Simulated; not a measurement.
The structure in question:

```
Ti O
1.0
     2.76670    0.00000    0.00000
    -1.38335    2.39603    0.00000
     0.00000    0.00000    5.43564
Ti O
2 2
Direct
  0.33333 0.66667 0.25000
  0.66667 0.33333 0.75000
  0.00000 0.00000 0.00000
  0.00000 0.00000 0.50000
```

### What does this file describe?

Composition: TiO. Its lattice is primitive hexagonal, its space group P6_3/mmc (No. 194). The structure is of the kind named anti-NiAs type. In the cell are 2 Ti, 2 O, which makes 2 formula units. Ti bonds to six Ti and six O (2.77 Å to Ti, 2.10 Å to O). The neighbours of O are six Ti in a distorted octahedral arrangement at 2.10 Å. Some metal-metal contacts may not be counted. The bonds build a three-dimensional framework.

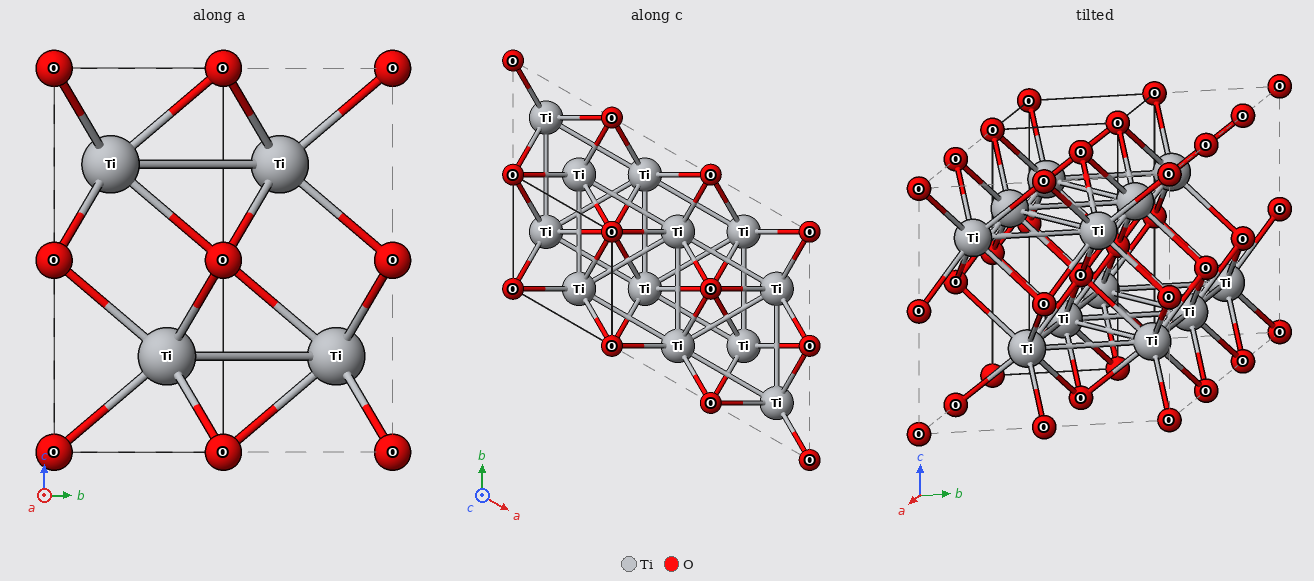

Drawn in the ball-and-stick manner and seen along the a axis, along the c axis and slightly off an axis. The drawing covers 3×2×1 cells, and the solid lines enclose one conventional unit cell. Colours: titanium light grey, oxygen red.

The structure comes from a structure listed in the Materials Project. It was relaxed at fixed volume with DFT r2SCAN, scalar-relativistic, plane waves, PAW.

At this level of theory the cell isn't at rest (compressed, at 18 GPa), so its distances can differ from those at equilibrium, the more so the softer the solid.

Cost: a run of the r2SCAN fixed-volume relaxation behind this (4 atoms in its input) took 2.3 min of wall time on one thread of Intel Xeon at 2.5 GHz (Skylake/Cascade Lake). Launch command: `dft run input.yaml --threads 1 --pin off --max-ram 2560MiB --backend cpu --events-out ev --progress --plain --runs-dir out`. The host was shared with other jobs. The program was a development build.
